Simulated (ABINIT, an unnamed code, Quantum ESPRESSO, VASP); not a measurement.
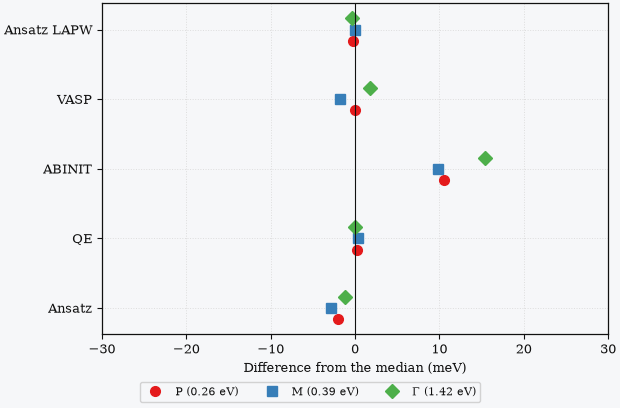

Lowest conduction level at each named k point, counted from the valence-band top at M, for Si, space group I4/mmm, 4 atoms in the primitive cell; a = 6.651 Å, c = 3.845 Å (tetragonal axes). Five runs by four programs used PBE (no spin polarisation, no spin-orbit coupling) on the same cell and 8×8×8 k mesh. The plot shows each result less the median of the plane-wave and all-electron runs, which the legend gives. In reduced coordinates of the cell that was run, P is (0.25, 0.25, 0.25) and M is (−0.5, 0.5, 0.5).

**What spread should one expect between these programs?**

The plane-wave and all-electron programs (unnamed code, Quantum ESPRESSO, ABINIT, unnamed-code LAPW and VASP) agree within 17 meV at these points.

| program | kind | valence electrons | P (eV) | M (eV) | Γ (eV) |
| --- | --- | --- | --- | --- | --- |
| unnamed code | plane waves | 16 | 0.259 | 0.386 | 1.422 |
| Quantum ESPRESSO | plane waves | 16 | 0.261 | 0.389 | 1.423 |
| ABINIT | plane waves | 16 | 0.272 | 0.399 | 1.439 |
| VASP | plane waves | 16 | 0.261 | 0.387 | 1.425 |
| unnamed-code LAPW | all-electron | – | 0.261 | 0.389 | 1.423 |

Settings. Unnamed-code PAW, 420 eV cutoff, Fermi-Dirac smearing of 0.05 eV (unnamed code). SSSP 1.3 efficiency PBE, 748 eV cutoff, Fermi-Dirac smearing of 0.05 eV (Quantum ESPRESSO). JTH PAW PBE v2.0, 408 eV cutoff, Fermi-Dirac smearing of 0.05 eV (ABINIT). VASP PAW PBE potentials, release 64 (Si), 520 eV cutoff, Fermi-Dirac smearing of 0.05 eV (VASP). all-electron LAPW, Fermi-Dirac smearing of 0.05 eV (unnamed code).

LDA, GGA and most meta-GGA functionals understate gaps. This isn't the form of Si at room conditions, which is diamond.

Wall times with 4 atoms in the input: PBE single point in the unnamed code (2 runs), 2 to 15 s each on 2 threads. They ran on various Arm Neoverse and Intel Xeon processors. The hosts were shared with other jobs. The unnamed code was a development build. Quantum ESPRESSO was version 7.5.
